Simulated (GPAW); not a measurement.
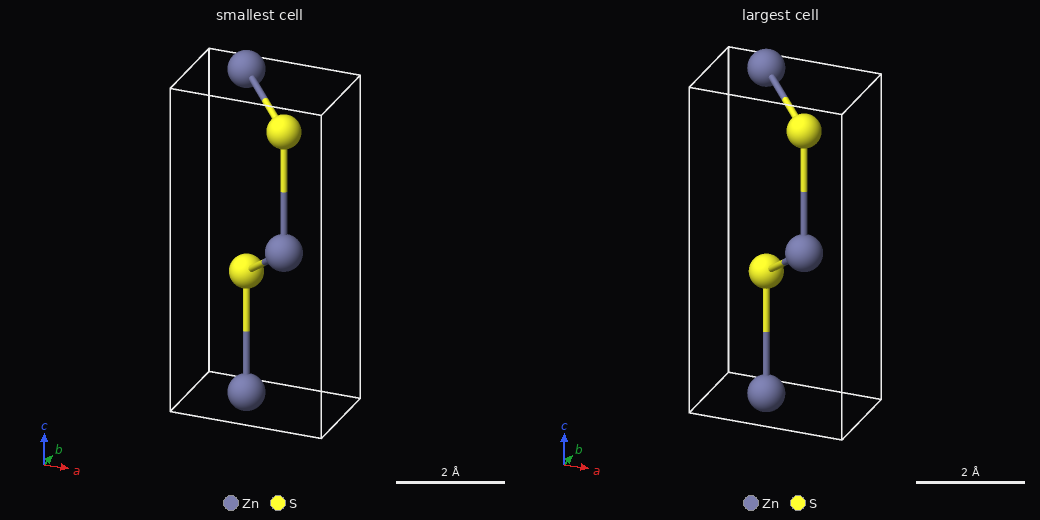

ZnS, wurtzite, space group P6₃mc (No. 186), relaxed (cell and atoms, zero pressure) with five choices of dispersion term on top of PBEsol; the smallest and the largest of the relaxed conventional cells are drawn to one scale (sticks follow a distance rule). The start was a structure as deposited in the Crystallography Open Database.

Alike in all runs: GPAW 26.7.0; functional PBEsol; potentials PAW data sets generated in the run's folder for this functional; cutoff 600 eV; k mesh 6 × 6 × 3 on the run's cell of 4 atoms; occupations fermi-dirac, width 0.05 eV; no spin polarisation; no spin-orbit coupling.

```tsv
level	volume (Å³/atom)	a (Å)	c (Å)	gap (eV)
none	19.21	3.783	6.199	2.16
D3(BJ)	18.70	3.747	6.154	2.27
D4	18.88	3.759	6.172	2.23
D3	18.72	3.750	6.148	2.27
D3(BJ)-ATM	?	?	?	?
```

> Fill in the row of D3(BJ)-ATM.

Volume 18.79 Å³/atom; a 3.752 Å; c 6.163 Å; gap 2.25 eV. That is between D3 and D4 in volume.

> Order the levels by the relaxed volume, smallest first.

D3(BJ) (18.70 Å³/atom), D3 (18.72 Å³/atom), D3(BJ)-ATM (18.79 Å³/atom), D4 (18.88 Å³/atom), none (19.21 Å³/atom). Rows within a few tenths of a per cent can't be told apart.

Gaps are the least found on the k-mesh, which misses some points of high symmetry; where the band edges lie there, the true gap is smaller, at times by an eV.

Caveat: later steps reuse the first step's grids; semilocal functionals give gaps below the measured ones.

Timing: 5 timed runs behind this (inputs of 4 atoms) needed 7.3 to 18 min of wall time each (median 9.3 min), on one thread of Intel Xeon at 2.5 GHz (Skylake/Cascade Lake). Among them: PBEsol cell relaxation, 7.3 min; PBEsol+D3(BJ) cell relaxation, 9.3 min; PBEsol+D3 cell relaxation, 9.5 min; PBEsol+D4 cell relaxation, 18 min. Each time covers all that its run computed. The hosts were shared with other jobs.
